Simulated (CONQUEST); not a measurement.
**Energy of BN along an even scaling of the cell**

System: BN (F-43m, 4 atoms in the cell).
Method: Kohn-Sham DFT of a periodic cell, PBEsol, PseudoDojo NC PBEsol, no spin polarisation (CONQUEST 1.3).

The 7 runs differ only in the geometry, by an even scaling of the cell at fixed fractional positions. The structure derives from a Materials Project entry.

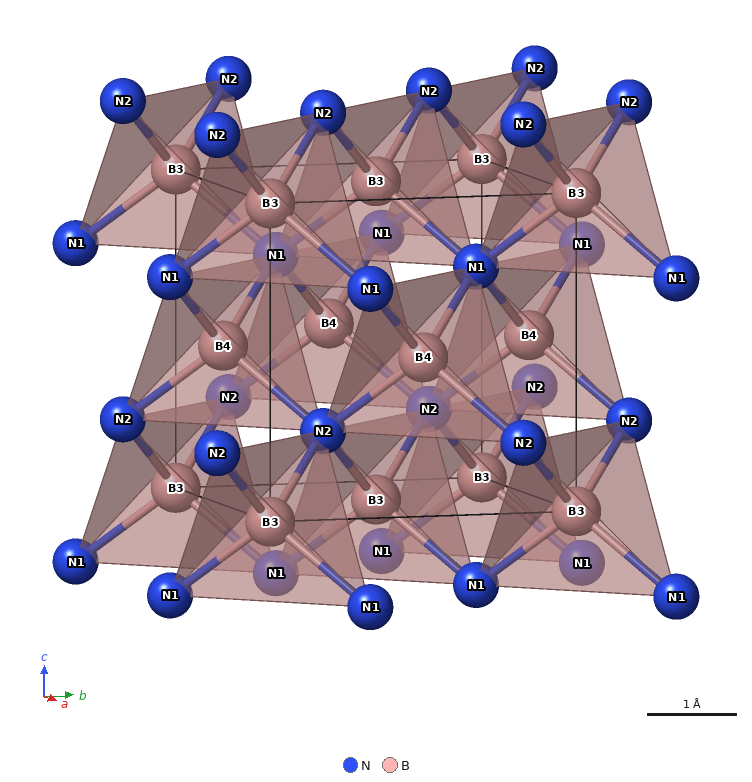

Figure 1. The structure of run 4 (polyhedral view of the cell 2 times as large as that of the calculation, set on its symmetry axes, seen slightly off an axis; polyhedra are completed across the faces of the cell; atoms are numbered from 1 in the order of the input). An atom can appear more than once, as a periodic image.

## Input of run 4
```
IO.Title BN
IO.Coordinates coords.dat
IO.FractionalAtomicCoords T
IO.Iprint 2
IO.Iprint_init 1
General.NumberOfSpecies 2
General.PseudopotentialType hamann
AtomMove.TypeOfRun static
AtomMove.FullStress T
Grid.PointsAlongX 32
Grid.PointsAlongY 32
Grid.PointsAlongZ 40
DM.SolutionMethod diagon
Diag.MPMesh T
Diag.GammaCentred T
Diag.MPMeshX 10
Diag.MPMeshY 10
Diag.MPMeshZ 7
Diag.kT 0.00183747
minE.SCTolerance 1e-6
SC.MaxIters 100
IO.AtomChargeOutput T
%block ChemicalSpeciesLabel
1 14.010 N
2 10.810 B
%endblock
```

Command:
```bash
OMP_NUM_THREADS=1 Conquest
```

Lattice vectors (Å) and fractional positions of run 4:
```
   2.563971    0.000000    0.000000
   0.000000    2.563971    0.000000
   0.000000    0.000000    3.626002
N   0.000000  0.500000  0.750000
N   0.500000  0.000000  0.250000
B   0.000000  0.000000  0.000000
B   0.500000  0.500000  0.500000
```

Run 2 has the same physical settings and fractional positions; its lattice vectors (Å) are:
```
   2.529318    0.000000    0.000000
   0.000000    2.529318    0.000000
   0.000000    0.000000    3.576996
```

## Results, with one run withheld

| run | volume per atom (Å³) | free energy per atom, from the lowest run given (meV) | pressure (GPa) | gap on the mesh (eV) |
| --- | --- | --- | --- | --- |
| 1 | 5.602 | 18.83 | 22.15 | 4.43 |
| 2 | 5.721 | ? | ? | ? |
| 3 | 5.840 | 0.00 | 3.88 | 4.38 |
| 4 | 5.959 | 0.11 | −3.93 | 4.35 |
| 5 | 6.078 | 5.47 | −10.44 | 4.33 |
| 6 | 6.198 | 15.68 | −17.09 | 4.30 |
| 7 | 6.317 | 30.63 | −22.92 | 4.28 |

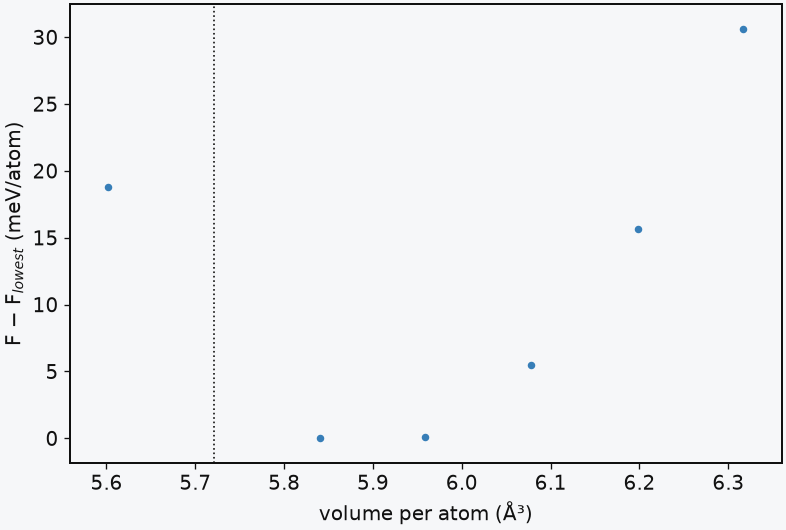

Figure 2. Free energy per atom of the runs given; the dotted line marks run 2.

What should run 2 give?

A cubic polynomial in V^(−2/3) (the Birch–Murnaghan form), fitted to the 6 runs given, misses them by at most 0.13 meV per atom. With x = V^(−2/3) − 0.30315 Å⁻², it reads F = 0.9697 − 1047 x + 1.6816e+05 x² − 9688.3 x³ (meV per atom). At run 2 it gives 6.13 meV per atom, and the run itself gives 5.99. The slope of the fit gives a pressure −dF/dV of 12.47 GPa there, and the run prints 12.58 GPa. The two needn't agree exactly: the fit is approximate, and the printed stress carries an error of its own. The fit has its minimum at 5.900 Å³ per atom, where V d²F/dV² gives 381 GPa: the bulk modulus at this level, since symmetry fixes the shape and the positions. The gap on the mesh goes, without turning, from 4.43 eV in run 1 to 4.28 eV in run 7; run 2 has 4.40 eV. These are gaps of this functional on this mesh, which can miss the band edges; they aren't the measured gap.

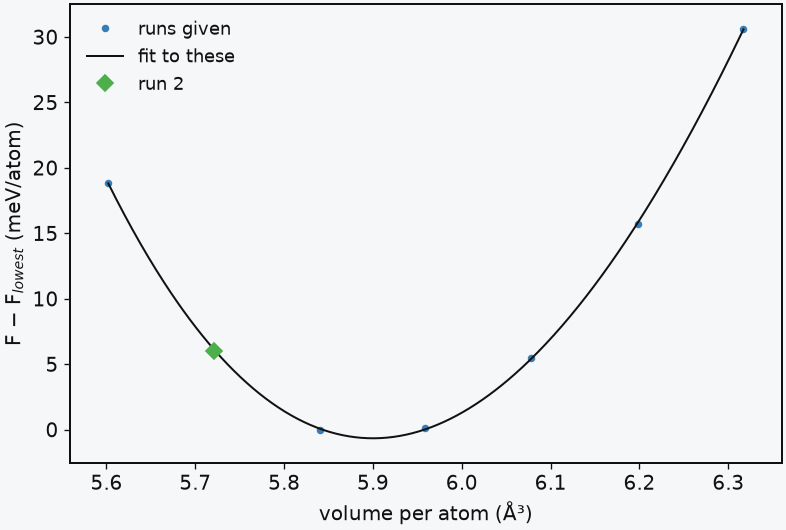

Figure 3. The fit and the withheld run.

## Some lines of the output (run 2)
```
[...]
      Using Fermi-Dirac smearing
          DFT Total Energy                 :       -26.668934146800428 Ha
          DFT Total Energy                 :       -26.721800835717985 Ha
          DFT Total Energy                 :       -26.724737160236245 Ha
          DFT Total Energy                 :       -26.724879775770432 Ha
          DFT Total Energy                 :       -26.724880268437712 Ha
          DFT Total Energy                 :       -26.724880408570616 Ha
          DFT Total Energy                 :       -26.724880411571334 Ha
      |* DFT total energy        =       -26.724880411571334 Ha
    force: Average pressure:     12.57621063 GPa
```

Notes: With a small basis of atomic orbitals these values can differ much from converged plane-wave results.

Timing: 7 timed runs behind this (PBEsol equation of state) took 2.7 to 3.5 min of wall time each (median 2.9 min), on one thread of Intel Xeon Platinum 8488C (Sapphire Rapids). The hosts were shared, so the times are rough.
